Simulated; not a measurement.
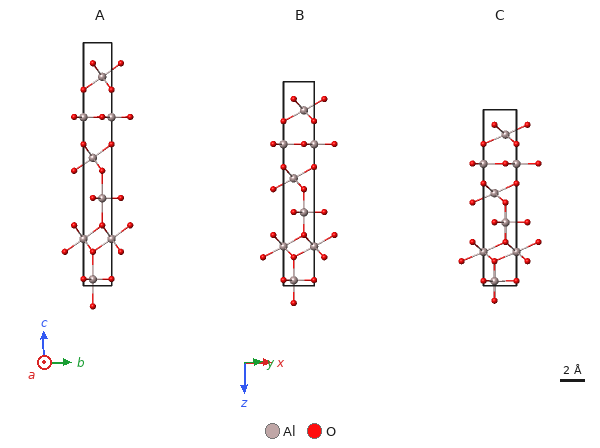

Energy scan for solid Al$_{2}$O$_{3}$ (R3m), in which the ratio of the cell's length along z to its lengths across, counted as 1 for the reference, is changed at fixed volume (a c/a path), with the atoms kept at their fractional coordinates. x, y and z are the Cartesian axes of the input. The picture is a ball-and-stick view of the conventional cell (3 times the calculation's cell), seen along the a axis. Lengths and directions refer to the drawn axes.

Level of theory: DFT r2SCAN, scalar-relativistic, plane waves, PAW. (plane-wave cutoff 500 eV; k-point mesh 12 × 12 × 12; occupations gaussian; smearing width 0.05 eV; no spin polarisation). Energies (free energies at the smearing named) are counted from the relaxed crystal.

Question: Rank the frames from lowest to highest energy.

Answer: Lowest first: B (the relative ratio 1.00, 0 meV/atom), C (the relative ratio 0.80, 322 meV/atom), A (the relative ratio 1.30, 547 meV/atom). Over the whole scan: of the computed points the lowest is at the relative ratio 1.00, 0 meV/atom. At the ends of the scan the energy is 322 meV/atom (0.80) and 547 meV/atom (1.30). The distortion keeps the space group R3m. At the relative ratio 1.30 the cell of the drawing goes a 3.003 → 2.751 Å, b 3.003 → 2.751 Å, c 17.340 → 20.654 Å.

Run times: 9 of the runs behind this (r2SCAN single point; inputs of 5 atoms) needed 21 to 44 s of wall time each (median 24 s), on one thread of Intel Xeon at 2.7 GHz. Launch command: `dft run input.yaml --threads 1 --pin off --max-ram 2560MiB --backend cpu --events-out ev --progress --plain --runs-dir out`. The hosts were shared, and the program was a development build.
